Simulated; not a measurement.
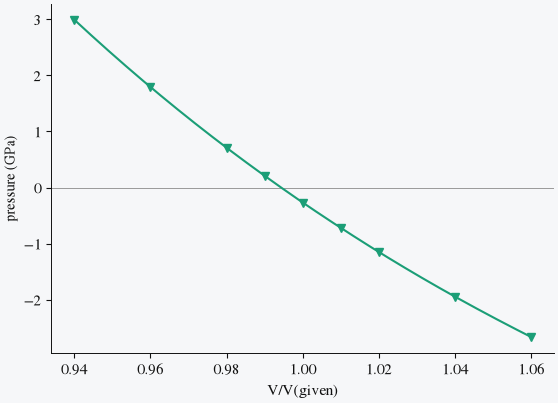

Plotted: pressure against V/V(given).

How it was computed, with an electronic-structure code: periodic Kohn-Sham DFT of a crystal at fixed atoms, scaled to the stated factor times the given cell; pressure positive in compression, energy less spherical unpolarised free atoms. Level: PBEsol.

> For which of these solids was it computed?
A. MgSe, P6_3mc (No. 186), 26.3 Å³/atom
B. Hf, Im-3m (No. 229), 23.5 Å³/atom
C. NaCl, Pm-3m (No. 221), 11.7 Å³/atom

A, MgSe: pressure from −2.668 GPa to 2.995 GPa. The others give: NaCl, pressure from 46.5 GPa to 70.0 GPa; Hf, pressure from −11.619 GPa to −3.748 GPa.

For Hf, limits of the calculation: PAW files made with PBE; no spin-orbit coupling on heavy atoms; the volumes run don't bracket the minimum of the energy, so any equilibrium value is extrapolated.

For MgSe, limits of the calculation: the atomic fractions, and in a volume scan the shape, are frozen while scaling, which makes layered, chain and framework solids too stiff.

For NaCl, limits of the calculation: PAW files made with PBE; the volumes run don't bracket the minimum of the energy, so any equilibrium value is extrapolated.

Run times: 18 timed runs behind this took 1.5 to 30 s of wall time each (median 9.9 s), on one thread of Arm Neoverse V1 or Arm Neoverse V2. Launch command of the longest: `dft run input.yaml --threads 1 --pin off --max-ram 6144MiB --backend cpu --events-out ev --progress --plain --runs-dir out`. The hosts were shared with other jobs. The program was a development build.
